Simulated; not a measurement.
**Run report: SnO, band-structure calculation**

- system: SnO (slab, 4 atoms in the cell)
- method: DFT PBE+D3(BJ), scalar-relativistic, plane waves, PAW, no spin polarisation

The structure derives from an entry of the Crystallography Open Database. It belongs to a series of runs on one base structure; here: field of +0.10 V/A along the normal, atoms held.

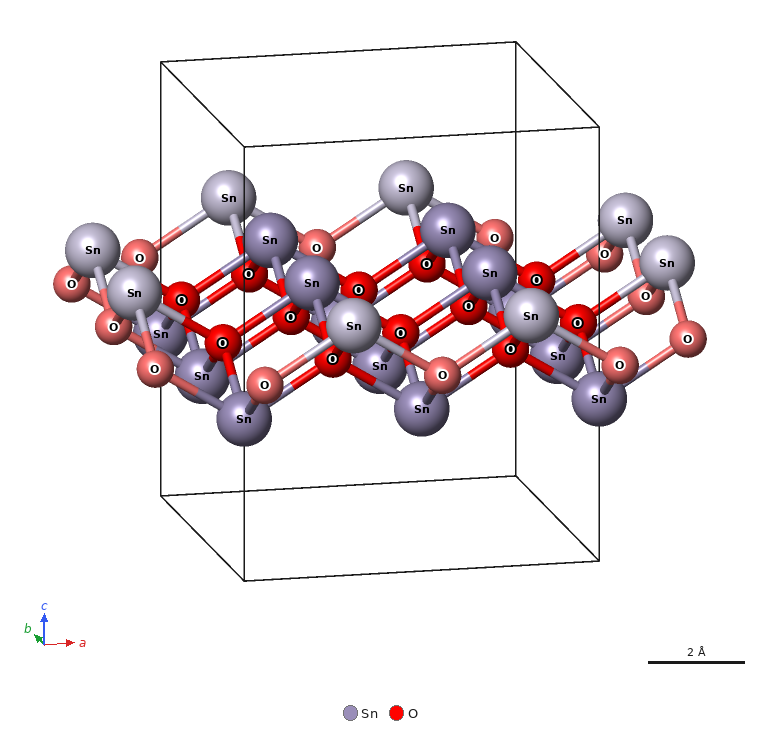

**Figure 1.** The structure as given in the input (ball-and-stick view of the 2 × 2 repeat of the cell, with the vacuum cut short, seen slightly off an axis; neighbours outside the cell are drawn fainter). An atom can appear more than once, as a periodic image. Near neighbours in the periodic cell (some may lie outside the picture): Sn has 4 O at 2.25 Å; O has 4 Sn at 2.25 Å.

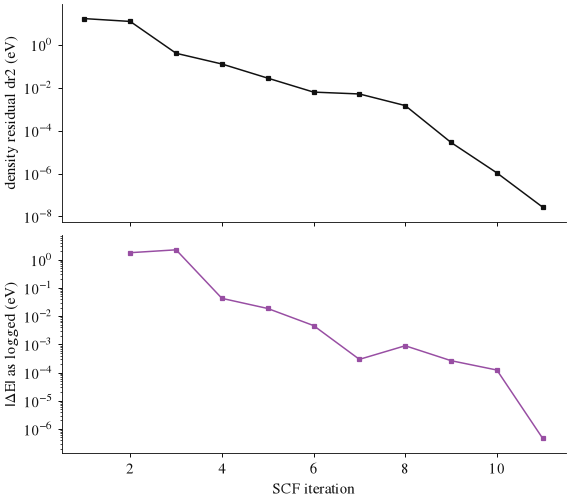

**Figure 2.** Convergence of the self-consistent field: density residual dr2 and size of the energy change against the SCF iteration. The residual falls at every step.

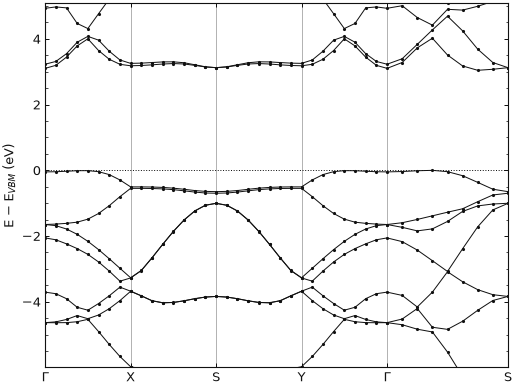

**Figure 3.** Band structure along Γ–X–S–Y–Γ–S, with energies from the valence-band top. There is a gap of 3.04 eV on this path, indirect, from between Γ and S to between Γ and S.

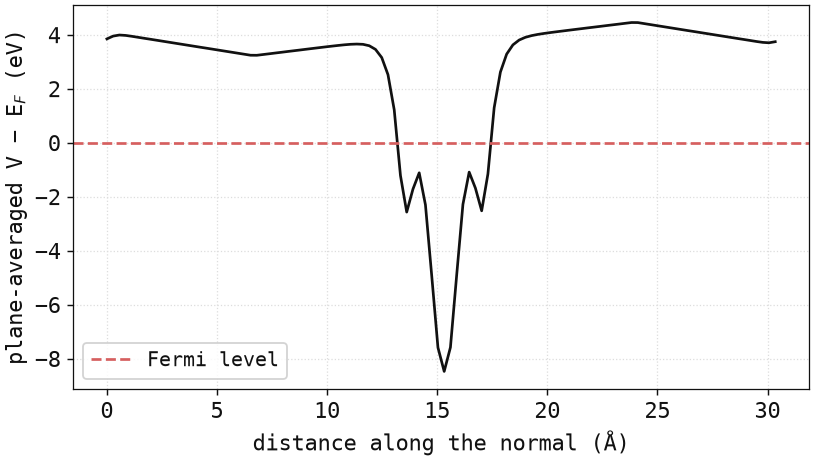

**Figure 4.** Plane average of the electrostatic potential energy of an electron across the cell, from the Fermi level.

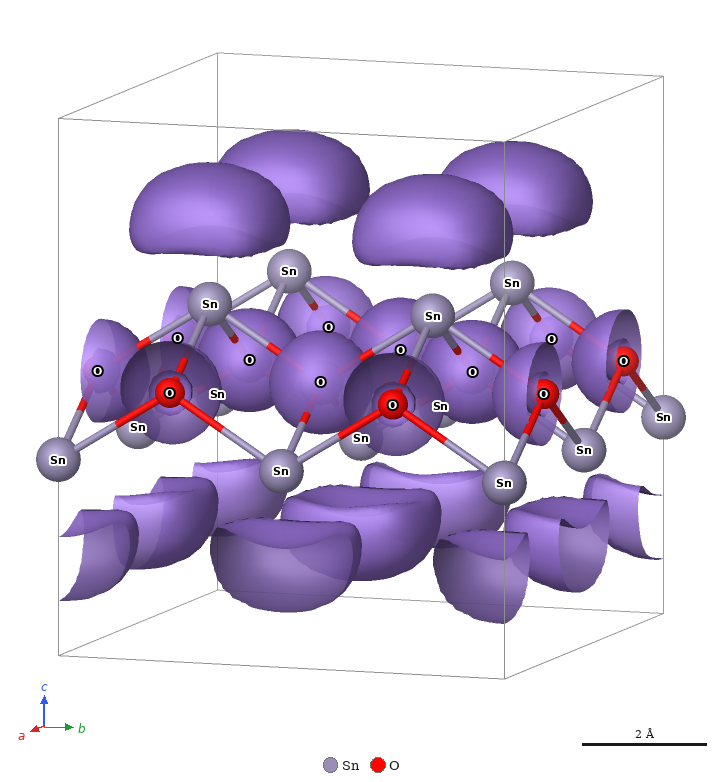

**Figure 5.** Isosurface of the ELF at 0.7 (purple), seen slightly off an axis. Only the valence region is drawn (cores and ρ < 0.01 e/Å³ removed). Sticks mark near contacts. Profiles from the grid: Sn–O (2.25 Å): the ELF is about 0.20 at the midpoint. The plotted fields are those of the smooth pseudo-waves, so they aren't physical inside the PAW spheres.

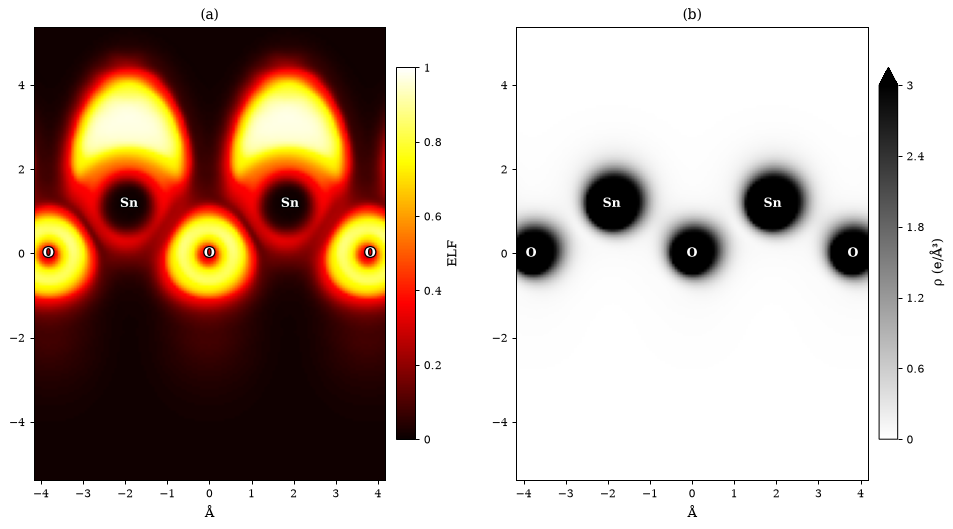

**Figure 6.** (a) electron localisation function; (b) valence pseudo-density on the (100) plane of the calculation cell, a cut from vacuum to vacuum. Sn–O (2.25 Å): ρ is about 0.45 e/Å³ halfway; the ELF is about 0.20 at the midpoint. The density dies away to nearly zero in the vacuum.

The input that produced these results follows, with the program's output.

Input file
```yaml
crystal:
  lattice:
    - [3.8206509064, 5.3887e-06, 0.0]
    - [-5.2282e-06, 3.8206509064, 0.0]
    - [0.0, 0.0, 30.6344298628]
  atoms:
    - { symbol: Sn, position: [0.9998505514, 0.9998505514, 0.4614165619] }
    - { symbol: O, position: [0.9998515524, 0.4998510996, 0.5000006571] }
    - { symbol: O, position: [0.4998510996, 0.9998515524, 0.5000006571] }
    - { symbol: Sn, position: [0.4998494504, 0.4998494504, 0.5385847822] }
  periodic: [true, true, false]
basis:
  ecutwfc: 420
kpoints:
  mp_grid: { grid: [6, 6, 1] }
  band_path:
    path:
      - [0, 0, 0]
      - [0.5, 0, 0]
      - [0.5, 0.5, 0]
      - [0, 0.5, 0]
      - [0, 0, 0]
      - [0.5, 0.5, 0]
    npoints: 8
hamiltonian:
  xc: pbe
  dispersion: d3bj
scf:
  occupations: { method: gaussian, width: 0.02 }
output:
  forces: true
  stress: true
  eigenvalues: true
  write_density: true
  write_potential: true
  elf: true
  volumetric_format: npy
efield:
  axis: 3
  amplitude: 0.1
```

Launch command:
```bash
dft run input.yaml --threads 2 --pin off --max-ram 5120MiB --backend cpu --events-out ev --progress --plain --runs-dir out
```

Output
```
Warning: the atoms were moved onto the symmetric positions of the space group found under crystal.symmetry.tolerance 1.0e-5 (fractional; no operation is sought that the atoms, as they stand in a round, miss by more than twice it, and no atom is moved by as much as it), and the run uses the moved positions. Before a round's move an operation carried an atom to 1.31e-5 Å from where it should land, the largest such distance. Atom 3 (counting from 0) moved farthest, by 6.55e-6 Å; the longest move in fractions of the cell, of whichever atom, is 0.17 of the tolerance, in 1 round. To run the atoms as typed, lower crystal.symmetry.tolerance until the operations that they miss are no longer found, or set crystal.symmetry.detect: false (a key that needs symmetry detection or time reversal refuses this as the deck is read). The positions used, in the order of the run's atom list: position: [0.99985066345, 0.99985066345, 0.4614165619]; position: [0.99985066345, 0.49985066345, 0.5000006571]; position: [0.49985066345, 0.99985066345, 0.5000006571]; position: [0.49985066345, 0.49985066345, 0.5385847822]; The lattice was moved too: crystal.lattice misses the space group found at crystal.symmetry.tolerance 1.0e-5 in a digit that the deck types, which is why this is a warning: making the lattice exact moves one of its numbers by a whole unit of that number's last typed decimal, or more. The operation that it misses by the most changes a squared length by the fraction 8.40e-8. The run uses the lattice that is a stretch of the typed one, with no rotation, onto the one that keeps every operation to a double's rounding (on a very oblique basis the stretch itself rounds by more); the deck's lattice vector that moved farthest moved by 8.03e-8 Å. To run the lattice as typed, set crystal.symmetry.detect: false, as for the atoms. crystal.lattice made exact, in Å and degrees: [[3.820650906400001, 5.308450000000002e-6, 0.0], [-5.308450000000001e-6, 3.820650906400001, 0.0], [0.0, 0.0, 30.6344298628]]. Pasted over the deck's crystal.lattice, beside positions in fractional coordinates, it runs the same cell (given as lengths and angles, that cell in the form's own orientation, a rigid turn of the misfit's size from the one run here, for which a checkpoint.post_process_only pass over this run's state can be refused: where this run relaxes nothing, give such a pass this deck's own crystal.lattice, as typed; behind a relaxation, as crystal.lattice, the state's own cell, identity.cell in its checkpoint.json), and a matrix so pasted ends this notice, except on a very skew basis of the lattice, where the rounding of the pasted numbers themselves can read as a misfit: the cell is then moved again, and that move is told again. The lattice as run is in this notice's lattice.as_run_ang field (Run.prep()["deck_notices"] in Python, the deck_notice line of an events file, deck_notices of dft run --dry-run=json, or deck_notices in record.json in the deck's checkpoint.write directory).
Engine: dft, x86_64-unknown-linux-gnu
Pseudopotentials: kind: paw
Pseudopotential: Sn, paw, valence charge 14, recommended cutoff 420 eV (normal), Sn.paw
Pseudopotential: O, paw, valence charge 6, recommended cutoff 420 eV (normal), O.paw
Functional definition: PBE
  parameter kappa = 0.804
  parameter beta = 0.06672455060314922
  exchange = pbe_x(kappa = kappa, mu = beta*pi^2/3)
  correlation = pbe_c(beta = beta)
Crystal: 4 atoms, lattice volume = 447.182 Å³
Basis set: ecut = 420 eV, 8703 PW (Γ), exchange–correlation on 54×54×432 points (8 copies of the dense FFT grid, shifted against one another)
Bands: 24, of which v1, the nominal top of the filled ones, is band 20 counted from 1 (19 counted from 0)
Symmetry: 8 space group operations
k-points: 10 of 36
Non-local potential: Sn, projectors of the file, l = 0: 2, l = 1: 2, l = 2: 2, l = 3: 2
Non-local potential: O, projectors of the file, l = 0: 2, l = 1: 2, l = 2: 1
PAW form: soft (Blöchl's): semilocal exchange-correlation on the pseudo side does not see the compensation charge
PAW one-centre angular grid: Sn, 590 points (default); XC on 64 Gauss nodes
PAW one-centre angular grid: O, 110 points (default); XC on 64 Gauss nodes
Initial density: superposition of atomic densities (neutral atoms: chi_scale 0, normalization atom, screened)
Initial wavefunctions: pseudopotential atomic-orbital guess
Functional: x = pbe(κ = 0.804, μ = 0.2195149727645171), c = pbe(β = 0.06672455060314922)
SCF iter   1: F=—  HF=-13187.912979 eV  |F-HF|=—  |Δ(HF+E_count)|=         —  Δρ=5.47e-2  dr2=1.64e1  ethr=3.10e-3  p=0.041 e·Å  V_vac-E_F(+/−)=6.18/5.02 eV  ⟨swp⟩=10.8  Hψ=1490  notcnv=0
efield: sawtooth ramp at fractional position 0.7826 (placed from the atoms, in the widest stretch of the axis that holds none; the zero of the levels goes with the place), width 0.4347; the density the first Hamiltonian is built on has a dipole p = 0.041 e·Å; `efield.dipole_correction` is off, so that where the cell repeats along the axis the dipole's images put a field D = 1.66e-2 V/Å through it; the planar-averaged density in the ramp window peaks in size at 1.5e-6 e/Å³
preconditioner: auto → Resta (q_TF=auto, 1.825 Å⁻¹)  ε∞=1.4  [insulator: Δε(μ)=3.773 eV  Ē_g=18.176 eV  σ=0.020 eV  W_gap=1.00  n_scr=44 (ndim 8)  ℏωp=11.1 eV  f_vac=0.772  D(μ)=0.00/eV (n_scr^D=0)  ε∞_Penn≈1.4  vacuum switching on, ρ_ref=2.4e-2 e/Å³]
SCF iter   2: F=—  HF=-13186.132565 eV  |F-HF|=—  |Δ(HF+E_count)|=    1.78e0  Δρ=5.30e-2  dr2=1.21e1  ethr=3.10e-3  p=0.033 e·Å  V_vac-E_F(+/−)=3.00/1.75 eV  ⟨swp⟩=6.2  Hψ=829  notcnv=0
SCF iter   3: F=—  HF=-13183.880987 eV  |F-HF|=—  |Δ(HF+E_count)|=    2.25e0  Δρ=9.05e-3  dr2=3.98e-1  ethr=3.10e-3  p=0.044 e·Å  V_vac-E_F(+/−)=4.74/3.62 eV  ⟨swp⟩=4.9  Hψ=734  notcnv=0
SCF iter   4: F=—  HF=-13183.838150 eV  |F-HF|=—  |Δ(HF+E_count)|=   4.28e-2  Δρ=3.86e-3  dr2=1.26e-1  ethr=9.94e-4  p=0.022 e·Å  V_vac-E_F(+/−)=4.27/2.88 eV  ⟨swp⟩=3.6  Hψ=469  notcnv=0
SCF iter   5: F=—  HF=-13183.819450 eV  |F-HF|=—  |Δ(HF+E_count)|=   1.87e-2  Δρ=1.64e-3  dr2=2.77e-2  ethr=3.14e-4  p=0.050 e·Å  V_vac-E_F(+/−)=4.22/3.17 eV  ⟨swp⟩=3.9  Hψ=427  notcnv=0
SCF iter   6: F=—  HF=-13183.814806 eV  |F-HF|=—  |Δ(HF+E_count)|=   4.64e-3  Δρ=8.75e-4  dr2=6.19e-3  ethr=6.93e-5  p=0.038 e·Å  V_vac-E_F(+/−)=4.35/3.16 eV  ⟨swp⟩=3.9  Hψ=428  notcnv=0
SCF iter   7: F=—  HF=-13183.814512 eV  |F-HF|=—  |Δ(HF+E_count)|=   2.94e-4  Δρ=7.97e-4  dr2=5.07e-3  ethr=1.55e-5  p=0.041 e·Å  V_vac-E_F(+/−)=4.45/3.29 eV  ⟨swp⟩=3.9  Hψ=568  notcnv=0
SCF iter   8: F=—  HF=-13183.813618 eV  |F-HF|=—  |Δ(HF+E_count)|=   8.93e-4  Δρ=4.33e-4  dr2=1.46e-3  ethr=1.27e-5  p=0.040 e·Å  V_vac-E_F(+/−)=4.43/3.26 eV  ⟨swp⟩=1.6  Hψ=266  notcnv=0
SCF iter   9: F=—  HF=-13183.813355 eV  |F-HF|=—  |Δ(HF+E_count)|=   2.64e-4  Δρ=5.33e-5  dr2=2.79e-5  ethr=3.64e-6  p=0.039 e·Å  V_vac-E_F(+/−)=4.42/3.24 eV  ⟨swp⟩=2.4  Hψ=342  notcnv=0
SCF iter  10: F=—  HF=-13183.813232 eV  |F-HF|=—  |Δ(HF+E_count)|=   1.23e-4  Δρ=1.56e-5  dr2=1.07e-6  ethr=6.97e-8  p=0.039 e·Å  V_vac-E_F(+/−)=4.41/3.23 eV  ⟨swp⟩=3.7  Hψ=570  notcnv=0
SCF iter  11: F=-13183.813231 eV  HF=-13183.813231 eV  |F-HF|=1.35e-8  |Δ(HF+E_count)|=   4.63e-7  Δρ=2.68e-6  dr2=2.70e-8  ethr=2.50e-10  p=0.039 e·Å  V_vac-E_F(+/−)=4.41/3.23 eV  ⟨swp⟩=16.1  Hψ=2791  notcnv=0
SCF 1 converged in 11 iterations: F = -13183.813231 eV  dr2 = 2.70e-8
  greatest PAW one-centre occupation: 0.993 electrons in one spin orbital (limit 2), on the Sn atom at site 3 (counted from 0), in its partial waves of l = 2
NSCF: frozen V_eff on 41 k-points
efield: sawtooth ramp at fractional position 0.7826 (kept from the solve that this one continues, or follows in the run), width 0.4347; the density the first Hamiltonian is built on has a dipole p = 0.039 e·Å; `efield.dipole_correction` is off, so that where the cell repeats along the axis the dipole's images put a field D = 1.59e-2 V/Å through it; the planar-averaged density in the ramp window peaks in size at 1.8e-6 e/Å³
WARN: The output density's exchange-correlation potential varies sharply where the density is thin. Do not read a vacuum level from v_tot or v_xc, or from such a field of the output density. On a cell that repeats whose density bears no net charge and no dipole along the vacuum's axis use v_es (v_loc + v_h of the components); under efield.dipole_correction with no amplitude use v_es + v_field, which holds any external_charges[].barrier, or the levels of the report's work_function block, which leave it out; under a non-zero efield.amplitude the vacuum is tilted and has no level; on a cell that repeats and bears such a dipole with no correction it is tilted too, and efield.dipole_correction with no amplitude gives each side of its ramp a level where efield: is served; in a cell that repeats whose density bears a net charge (total_charge, or a fill off its count) it is curved and has none; of a slab under crystal.periodic whose density bears no net charge use v_es, which has a level on each side, short of where the two are joined; of another it falls or rises all the way out and has none; of a slab beside external_charges read slab_vacuum_level instead, which it has where they leave it neutral. The grid or the basis barely resolves most such structure, and the values can differ between equally converged runs; as a rule a tighter scf.convergence.dr2_threshold does not remove it. Where the density itself ripples (under the LDA too) a higher basis.ecutwfc lessens it. The files hold the spikes' plane waves up to the density's cutoff. Files: v_tot_of_output_density and the like, and their columns of v_z.tsv (output.write_potential); v_xc_of_output_density and the like, and their columns of v_comp_z.tsv (output.write_potential_components). Measured: with its Gaussian average of σ = 0.25 Å subtracted twice, the exchange-correlation potential is over 0.1 eV at 7 of the grid points where the equally averaged density (valence and model cores) is under 1e-3 e/Å³, and 0.254 eV at the most among them, at an averaged density of 4.3e-8 e/Å³. The input density's (outcome.potential() and, of a run that writes arrays, v_tot and v_xc) is over 0.1 eV, so measured, at 5 points of its own thin density, 0.127 eV at the most. See output.write_potential in the manual, Limitations
SCF converged after 11 iterations
Free energy (F): -13183.813231 eV
Harris-Foulkes:  -13183.813231 eV  (|F-HF|=1.35e-8)
Internal energy: -13183.813231 eV  (E = F + TS)
E sigma→0 (E₀):  -13183.813231 eV
Fermi energy:    -3.852811 eV
Dipole field:    D = 0.015915 V/Å  (p = 0.039331 e·Å, saw-weighted)
Work function:   not extracted (applied field tilts the vacuum); planar V_es + V_field profile in the machine report
Levels:          The Fermi level and band energies are counted from a zero that moves with the ramp; work functions are not
--- Per-component energies (eV) ---
  E_band       = -741.622697
  E_kinetic    = 722.273278
  E_local      = -66106.027193  (includes V_loc(G=0)·N_el)
  E_nonlocal   = 31.720112
  E_hartree    = 32884.868511
  E_xc         = -912.396365
  E_vxc        = -379.580492  (∫ρ·V_xc dr)
  E_paw        = -8587.536768  (= ΣΔE_a)
  E_vpaw       = -779.733609  (= ΣTr[D̂ρ^β])
  E_aug_tail   = 0.004806  (compensation charges beyond the density's cutoff)
  E_efield     = -0.003933  (sawtooth field / dipole correction)
  E_vefield    = -0.003934  (∫n·V_field dr)
  E_ewald      = 28783.832582
  E_disp       = -0.548262  (pairwise vdW)
  E_smearing   = -0.000000  (= −TS)
  E_closure    = -0.000000  (closes the sum)
  Σ components = -13183.813231   (vs F -13183.813231, Δ=0.00e0)
--- Forces (eV/Å), atoms counted from 1 ---
  atom   1  Sn     0.00000000     0.00000000     0.04202398
  atom   2  O      0.00000000     0.00000000    -0.04265602
  atom   3  O     -0.00000000    -0.00000000    -0.04265602
  atom   4  Sn     0.00000000     0.00000000     0.04323172
  max |Σ_I F_I| component: 5.63e-5 eV/Å
--- 2D stress c σ (N/m, compression-positive) ---
       -0.000812       0.000000       0.000000
       -0.000000      -0.000812      -0.000000
        0.000000       0.000000       0.000000
  P = ½ c Tr σ = -0.0008 N/m
--- Band table (eV; the first three rows and the last of 10) ---
  k-point 0: bands = ["-25.9807", "-25.6207", "-25.5815", "-25.5815", "-25.5773", "-25.5397", "-25.5270", "-25.4920", "-25.4916", "-25.4916", "-24.0426", "-21.5465", "-12.2902", "-10.0400", "-10.0400", "-9.1108", "-7.4610", "-7.0531", "-7.0531", "-5.4521", "-2.3006", "-2.1753", "-0.4725", "0.1825"]
  k-point 1: bands = ["-25.9680", "-25.6298", "-25.5872", "-25.5856", "-25.5787", "-25.5599", "-25.5297", "-25.5253", "-25.4923", "-25.4783", "-23.8261", "-21.6763", "-12.2220", "-10.0249", "-9.8683", "-9.4735", "-7.7360", "-7.2919", "-6.9978", "-5.4206", "-1.7352", "-1.6314", "-0.7722", "-0.1449"]
  k-point 2: bands = ["-25.9327", "-25.7543", "-25.5969", "-25.5839", "-25.5719", "-25.5702", "-25.5192", "-25.5122", "-25.4957", "-25.4702", "-23.2997", "-22.0639", "-11.9727", "-10.4428", "-9.7497", "-9.3829", "-8.2808", "-7.9072", "-6.6449", "-5.4672", "-1.8581", "-1.5498", "-0.4859", "-0.0779"]
  k-point 9: bands = ["-25.9139", "-25.9139", "-25.6070", "-25.5713", "-25.5704", "-25.5320", "-25.4904", "-25.4883", "-25.4883", "-25.4549", "-22.4044", "-22.4044", "-12.8592", "-12.8455", "-9.2415", "-9.2415", "-6.4102", "-6.4068", "-6.1023", "-6.0530", "-2.2794", "-2.2794", "-0.1699", "-0.1699"]
```

Summary

- outcome: converged
- electrons treated: 40
- free energy: −13183.8132 eV
- Fermi energy: −3.853 eV
- gap on the k-point mesh: 3.10 eV
- gap on the band path: 3.04 eV
- largest force (length of the vector): 0.043 eV/Å
- hardware: 2 threads of AMD EPYC (Zen 5), 32 GiB of memory available, shared host
- wall time: 5.4 s (CPU time 10 s)
- peak memory: 0.7 GiB

Remarks

The program warns: the structure was made exactly symmetric; the exchange-correlation potential is rough where the density is thin.
